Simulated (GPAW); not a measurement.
# GaAs (P6_3mc) in GPAW: further runs, part 2 of 2

GPAW 26.7.0. Earlier steps stand in the parts before.

## 3. Relaxation of cell and atoms, BLYP+D3(BJ)

The input, run.py:

```python
from ase.calculators.mixing import SumCalculator
from ase.filters import FrechetCellFilter
from ase.io import read, write
from ase.optimize import LBFGS
from dftd3.ase import DFTD3
from gpaw import GPAW, PW, setup_paths

setup_paths.insert(0, '.')

atoms = read('GaAs.xyz')

calc = GPAW(mode=PW(600),
            xc='BLYP',
            kpts={'size': (8, 8, 4), 'gamma': True},
            occupations={'name': 'fermi-dirac', 'width': 0.05},
            nbands=18,
            convergence={'density': 1e-05, 'forces': 0.0001},
            eigensolver='davidson',
            maxiter=150,
            txt='gpaw.txt')
atoms.calc = SumCalculator([calc, DFTD3(method='blyp', damping='d3bj')])
opt = LBFGS(FrechetCellFilter(atoms), trajectory='relax.traj', logfile='-')
done = opt.run(fmax=0.02, steps=40)
calc.write('gs.gpw')
write('result.traj', atoms)
print('Converged:', done)
print('Cell:', atoms.cell.cellpar().round(4))
print('Volume:', round(atoms.get_volume(), 4))
print(atoms.get_scaled_positions().round(5))
```

The input, GaAs.xyz:

```xyz
4
Lattice="3.9935904432 0.0000000000 0.0000000000 -1.9967952216 3.4585507761 0.0000000000 0.0000000000 0.0000000000 6.5861091900" Properties=species:S:1:pos:R:3 pbc="T T T"
As     1.9967952218      1.1528502586      5.7563641512
As    -0.0000000002      2.3057005175      2.4633095562
Ga     1.9967952218      1.1528502586      3.2929498759
Ga    -0.0000000002      2.3057005175      6.5860044709
```

Potentials or basis: PAW data sets generated in the run's folder for this functional, pw.

On the command line:

```bash
$ gpaw-setup -f BLYP As Ga
$ OMP_NUM_THREADS=1 python run.py
```

gpaw.txt:

```text
__  _  _
 | _ |_)|_||  |
 |__||  | ||/\| - 26.7.0

Input parameters:
  mode=PW(ecut=600.0),
  convergence={'density': 1e-05, 'forces': 0.0001},
  eigensolver=Davidson(niter=2),
  kpts=MonkhorstPack(size=(8, 8, 4), gamma=True),
  maxiter=150,
  nbands=18,
  occupations=Occupations(name='fermi-dirac', width=0.05),
  xc=XC(name='BLYP')

Diagonalizing LCAO Hamiltonian
Converting LCAO to pw mode

        Ga
            As

            Ga
        As

Atoms  # Å, Bohr magnetons
|   | symbol |         x |        y |        z |    initial magnetic moments |
|---|--------|-----------|----------|----------|-----------------------------|
| 0 |     As |  1.996795 | 1.152850 | 5.756364 | ( 0.0000,  0.0000,  0.0000) |
| 1 |     As | -0.000000 | 2.305701 | 2.463310 | ( 0.0000,  0.0000,  0.0000) |
| 2 |     Ga |  1.996795 | 1.152850 | 3.292950 | ( 0.0000,  0.0000,  0.0000) |
| 3 |     Ga | -0.000000 | 2.305701 | 6.586004 | ( 0.0000,  0.0000,  0.0000) |
[... 143 lines left out ...]
convergence criteria:
- Maximum integral of absolute [dens]ity change: 1e-05 electrons / valence electron
- Maximum change in the atomic [forces] across last 2 cycles: 0.0001 eV/Ang OR
Maximum error relative to the maximum force is below inf
- Maximum [total energy] change in last 3 cyles: 0.0005 eV / valence electron
- Maximum integral of absolute [eigenst]ate change: 4e-08 eV^2 / valence electron
maximum number of iterations: 150

SCF iterations
|iter     | |      energy | eigst |  dens |force |
|---------|-|-------------|-------|-------|------|
|iter:   1| |  -13.948969 | -0.54 |       |      |
|iter:   2| |  -13.901249 | -2.62 | -0.86 |      |
|iter:   3| |  -13.671340 | -1.92 | -0.89 |      |
|iter:   4| |  -13.670868 | -3.83 | -1.56 |      |
|iter:   5| |  -13.671169c| -4.57 | -1.94 |      |
|iter:   6| |  -13.671163c| -5.58 | -2.85 |      |
|iter:   7| |  -13.671165c| -7.00 | -3.58 |      |
|iter:   8| |  -13.671166c| -7.90c| -3.97 |      |
|iter:   9| |  -13.671166c| -9.35c| -4.89 |      |
|iter:  10| |  -13.671166c|-10.33c| -5.33c|      |
|iter:  11| |  -13.671166c|-11.14c| -5.82c|-5.09c|

Converged in 11 steps
Energy contributions relative to reference atoms: (reference = -228819.019146)

Energy contributions:
  Kinetic:          65.028192
  Coulomb:         -57.695631
  Zero:              0.064439
  External:          0.000000
  Xc:              -21.068104
  Entropy:          -0.000124
  Spinorbit:         0.000000
  ----------------------------
  Free energy:     -13.671228
  Extrapolated:    -13.671166
[... 31 lines left out ...]
Stress tensor  # eV/Ang^3
|         x |         y |         z |
|-----------|-----------|-----------|
| -0.044606 |  0.000000 | -0.000000 |
|  0.000000 | -0.044606 |  0.000000 |
| -0.000000 |  0.000000 | -0.044530 |

Forces  # eV/Ang
|        x |        y |        z |
|----------|----------|----------|
| -0.00000 |  0.00000 | -0.02746 |  # As   0
|  0.00000 |  0.00000 | -0.02745 |  # As   1
| -0.00000 | -0.00000 |  0.02745 |  # Ga   2
|  0.00000 |  0.00000 |  0.02745 |  # Ga   3

Interpolating wave functions to new cell

        Ga
            As

            Ga
        As

Atoms  # Å, Bohr magnetons
|   | symbol |         x |        y |        z |    initial magnetic moments |
|---|--------|-----------|----------|----------|-----------------------------|
| 0 |     As |  1.998163 | 1.153640 | 5.760080 | ( 0.0000,  0.0000,  0.0000) |
| 1 |     As | -0.000000 | 2.307280 | 2.464576 | ( 0.0000,  0.0000,  0.0000) |
| 2 |     Ga |  1.998163 | 1.153640 | 3.295966 | ( 0.0000,  0.0000,  0.0000) |
| 3 |     Ga | -0.000000 | 2.307280 | 6.591470 | ( 0.0000,  0.0000,  0.0000) |

Unit cell  # Å
| periodic |         x |        y |         z |  lengths |     angles |
|----------|-----------|----------|-----------|----------|------------|
|      yes |  3.996326 | 0.000000 | -0.000000 | 3.996326 |  90.000000 |
|      yes | -1.998163 | 3.460920 |  0.000000 | 3.996326 |  90.000000 |
|      yes | -0.000000 | 0.000000 |  6.591009 | 6.591009 | 120.000000 |

Number of symmetries: 6
Symmetry operations  # r_c * U_cc + t_c -> r_c
|   | kind |            matrix            |
|---|------|------------------------------|
| 0 |  σ   |  1, 1, 0,  0,-1, 0,  0, 0, 1 |
| 1 |  E   |  1, 0, 0,  0, 1, 0,  0, 0, 1 |
| 2 |  C3  |  0, 1, 0, -1,-1, 0,  0, 0, 1 |
| 3 |  σ   |  0,-1, 0, -1, 0, 0,  0, 0, 1 |
| 4 |  σ   | -1, 0, 0,  1, 1, 0,  0, 0, 1 |
| 5 |  C3  | -1,-1, 0,  1, 0, 0,  0, 0, 1 |
[... 133 lines left out ...]
SCF iterations
|iter     | |      energy | eigst |  dens |force |
|---------|-|-------------|-------|-------|------|
|iter:   1| |  -13.679926 |       |       |      |
|iter:   2| |  -13.679896 | -5.98 | -2.69 |      |
|iter:   3| |  -13.679694c| -5.27 | -2.71 |      |
|iter:   4| |  -13.679686c| -6.50 | -3.46 |      |
|iter:   5| |  -13.679685c| -7.10 | -3.90 |      |
|iter:   6| |  -13.679685c| -7.87c| -4.37 |      |
|iter:   7| |  -13.679685c| -9.10c| -5.35c|      |
|iter:   8| |  -13.679685c|-10.22c| -5.71c|-3.86 |
|iter:   9| |  -13.679685c|-11.30c| -6.05c|-4.48c|

Converged in 9 steps
Energy contributions relative to reference atoms: (reference = -228819.019146)

Energy contributions:
  Kinetic:          64.459280
  Coulomb:         -57.217106
  Zero:              0.064140
  External:          0.000000
  Xc:              -20.985927
  Entropy:          -0.000144
  Spinorbit:         0.000000
  ----------------------------
  Free energy:     -13.679757
  Extrapolated:    -13.679685
[... 31 lines left out ...]
Stress tensor  # eV/Ang^3
|         x |         y |         z |
|-----------|-----------|-----------|
| -0.043403 |  0.000000 | -0.000000 |
|  0.000000 | -0.043403 | -0.000000 |
| -0.000000 | -0.000000 | -0.043617 |

Forces  # eV/Ang
|        x |       y |        z |
|----------|---------|----------|
|  0.00000 | 0.00000 | -0.01599 |  # As   0
|  0.00000 | 0.00000 | -0.01600 |  # As   1
|  0.00000 | 0.00000 |  0.01599 |  # Ga   2
| -0.00000 | 0.00000 |  0.01599 |  # Ga   3

Interpolating wave functions to new cell

        Ga
            As

            Ga
        As

Atoms  # Å, Bohr magnetons
|   | symbol |         x |        y |        z |    initial magnetic moments |
|---|--------|-----------|----------|----------|-----------------------------|
| 0 |     As |  2.008484 | 1.159599 | 5.790400 | ( 0.0000,  0.0000,  0.0000) |
| 1 |     As | -0.000000 | 2.319198 | 2.475547 | ( 0.0000,  0.0000,  0.0000) |
| 2 |     Ga |  2.008484 | 1.159599 | 3.318813 | ( 0.0000,  0.0000,  0.0000) |
| 3 |     Ga | -0.000000 | 2.319198 | 6.633666 | ( 0.0000,  0.0000,  0.0000) |

Unit cell  # Å
| periodic |         x |        y |         z |  lengths |     angles |
|----------|-----------|----------|-----------|----------|------------|
|      yes |  4.016968 | 0.000000 | -0.000000 | 4.016968 |  90.000000 |
|      yes | -2.008484 | 3.478797 |  0.000000 | 4.016968 |  90.000000 |
|      yes | -0.000000 | 0.000000 |  6.629704 | 6.629704 | 120.000000 |

Number of symmetries: 6
Symmetry operations  # r_c * U_cc + t_c -> r_c
|   | kind |            matrix            |
|---|------|------------------------------|
| 0 |  σ   |  1, 1, 0,  0,-1, 0,  0, 0, 1 |
| 1 |  E   |  1, 0, 0,  0, 1, 0,  0, 0, 1 |
| 2 |  C3  |  0, 1, 0, -1,-1, 0,  0, 0, 1 |
| 3 |  σ   |  0,-1, 0, -1, 0, 0,  0, 0, 1 |
| 4 |  σ   | -1, 0, 0,  1, 1, 0,  0, 0, 1 |
| 5 |  C3  | -1,-1, 0,  1, 0, 0,  0, 0, 1 |
[... 192 lines left out ...]
Stress tensor  # eV/Ang^3
|         x |         y |         z |
|-----------|-----------|-----------|
| -0.034903 |  0.000000 |  0.000000 |
|  0.000000 | -0.034903 |  0.000000 |
| -0.000000 |  0.000000 | -0.036396 |

Forces  # eV/Ang
|       x |       y |        z |
|---------|---------|----------|
| 0.00000 | 0.00000 |  0.05022 |  # As   0
| 0.00000 | 0.00000 |  0.05023 |  # As   1
| 0.00000 | 0.00000 | -0.05022 |  # Ga   2
| 0.00000 | 0.00000 | -0.05023 |  # Ga   3

Interpolating wave functions to new cell

        Ga
            As

            Ga
        As
[... 216 lines left out ...]
Stress tensor  # eV/Ang^3
|         x |         y |         z |
|-----------|-----------|-----------|
| -0.034580 |  0.000000 |  0.000000 |
|  0.000000 | -0.034580 |  0.000000 |
|  0.000000 |  0.000000 | -0.035614 |

Forces  # eV/Ang
|        x |       y |        z |
|----------|---------|----------|
| -0.00000 | 0.00000 |  0.04087 |  # As   0
|  0.00000 | 0.00000 |  0.04088 |  # As   1
|  0.00000 | 0.00000 | -0.04088 |  # Ga   2
| -0.00000 | 0.00000 | -0.04088 |  # Ga   3

Interpolating wave functions to new cell

        Ga
            As

            Ga
        As
[... 216 lines left out ...]
Stress tensor  # eV/Ang^3
|         x |         y |         z |
|-----------|-----------|-----------|
| -0.034525 |  0.000000 |  0.000000 |
|  0.000000 | -0.034525 |  0.000000 |
|  0.000000 |  0.000000 | -0.034440 |

Forces  # eV/Ang
|        x |        y |        z |
|----------|----------|----------|
|  0.00000 | -0.00000 |  0.01531 |  # As   0
| -0.00000 |  0.00000 |  0.01536 |  # As   1
|  0.00000 |  0.00000 | -0.01533 |  # Ga   2
| -0.00000 |  0.00000 | -0.01535 |  # Ga   3

# Writing to gs.gpw (mode='')
```

Wall time 1.9 min (1 thread of Intel Xeon Platinum 8375C at 2.90GHz (Ice Lake), shared host); peak memory 0.28 GiB.

What came out:

```yaml
Free_energy: -16.6326 eV
Relaxed_volume: 23.21 Å³/atom
Relaxed_cell: a = 4.019 Å, b = 4.019 Å, c = 6.637 Å, α = 90.00°, β = 90.00°, γ = 120.00°
Space_group_after_relaxing_to_0.05_Å: P6_3mc (No. 186)
Energy_gained_by_relaxing: 2.0 meV/atom
Ionic_steps: 5
Pressure_after_relaxing: 0.0 GPa
Largest_force_after_relaxing: 0.003 eV/Å
Band_gap_on_the_k_mesh: 0.21 eV, direct
Dispersion_energy_per_atom: -0.722 eV
```

Forces in eV/Å, atoms in the order of the input:
```
As   0.000  0.000  0.003
As   0.000  0.000  0.003
Ga   0.000  0.000 -0.003
Ga   0.000  0.000 -0.003
```

Step by step:
| step | energy change (eV) | largest force (eV/Å) | pressure (GPa) | volume (Å³) |
| --- | --- | --- | --- | --- |
| 1 | 0.0000 | 0.0396 | 1.39 | 90.97 |
| 2 | -0.0017 | 0.0282 | 1.23 | 91.16 |
| 3 | -0.0077 | 0.0382 | 0.10 | 92.64 |
| 4 | -0.0078 | 0.0288 | 0.04 | 92.74 |
| 5 | -0.0079 | 0.0034 | -0.02 | 92.82 |

Final structure:
```cif
data_structure
_symmetry_space_group_name_H-M 'P 1'
_symmetry_Int_Tables_number 1
_cell_length_a 4.0186
_cell_length_b 4.0186
_cell_length_c 6.6371
_cell_angle_alpha 90.000
_cell_angle_beta 90.000
_cell_angle_gamma 120.000
_cell_volume 92.82
loop_
_atom_site_label
_atom_site_type_symbol
_atom_site_fract_x
_atom_site_fract_y
_atom_site_fract_z
_atom_site_occupancy
As1 As 0.66667 0.33333 0.87363 1
As2 As 0.33333 0.66667 0.37363 1
Ga1 Ga 0.66667 0.33333 0.50037 1
Ga2 Ga 0.33333 0.66667 0.00037 1
```

Levels at points of the mesh, in eV from the valence-band top:
```tsv
k point	band 6	band 7	band 8	band 9	band 10	band 11
(0.00, 0.00, 0.00)	-0.21	0.00	0.00	0.21	0.71	3.56
(0.00, 0.00, 0.50)	-0.68	-0.68	-0.68	1.40	1.40	4.37
(0.50, 0.50, 0.00)	-2.59	-2.30	-1.17	1.46	2.24	3.90
(0.50, 0.50, 0.50)	-2.14	-2.00	-2.00	1.32	1.32	3.10
```

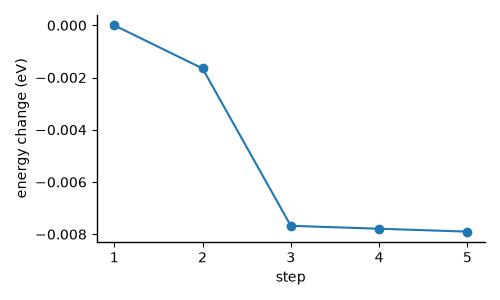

Energy along the run.

Caveat: later steps reuse the first step's grids.
